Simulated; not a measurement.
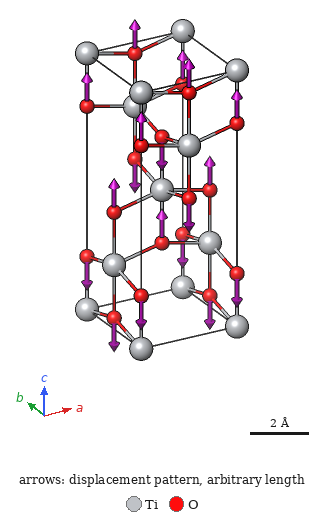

One vibrational mode of a crystal of TiO₂ at the zone centre. Displacements are drawn as purple arrows; their common scale and sign are arbitrary. The picture is a ball-and-stick view of the conventional cell (2 times the calculation's cell), seen from a free direction. Lengths and directions refer to the drawn axes.

Computed with DFT PBE, scalar-relativistic, plane waves, PAW.

Input
```yaml
crystal:
  lattice:
    - [-1.8994233971, 1.8994233971, 4.8502125268]
    - [1.8994233971, -1.8994233971, 4.8502125268]
    - [1.8994233971, 1.8994233971, -4.8502125268]
  atoms:
    - { symbol: Ti, position: [0.0, 0.0, 0.0] }
    - { symbol: Ti, position: [0.75, 0.25, 0.5] }
    - { symbol: O, position: [0.2064568314, 0.2064568314, 0.0] }
    - { symbol: O, position: [0.9564568314, 0.4564568314, 0.5] }
    - { symbol: O, position: [0.5435431686, 0.0435431686, 0.5] }
    - { symbol: O, position: [0.7935431686, 0.7935431686, 0.0] }
basis:
  ecutwfc: 420
kpoints:
  mp_grid: { grid: [10, 10, 10] }
hamiltonian:
  xc: pbe
scf:
  occupations: { method: fixed }
output:
  eigenvalues: true
phonons:
  method: dfpt
  dielectric: true
  rigid_motions: translations
  eigenvectors: true
```

Launched with:
```bash
dft run input.yaml --threads 1 --pin off --max-ram 2560MiB --backend cpu --events-out ev --progress --plain --runs-dir out
```

Frequencies are those without the non-analytic (LO–TO) term.

**Give the symmetry, activity and frequency of this mode.**

This is the B₂u mode at 15.6 THz, optical level 9 of 10, counted from below, silent by symmetry (neither infrared- nor Raman-active). The Ti atoms stay at rest; all motion is along c; atoms of one kind move against one another, with no net shift of their sublattice; it stretches the O–Ti bonds (2.00 Å).
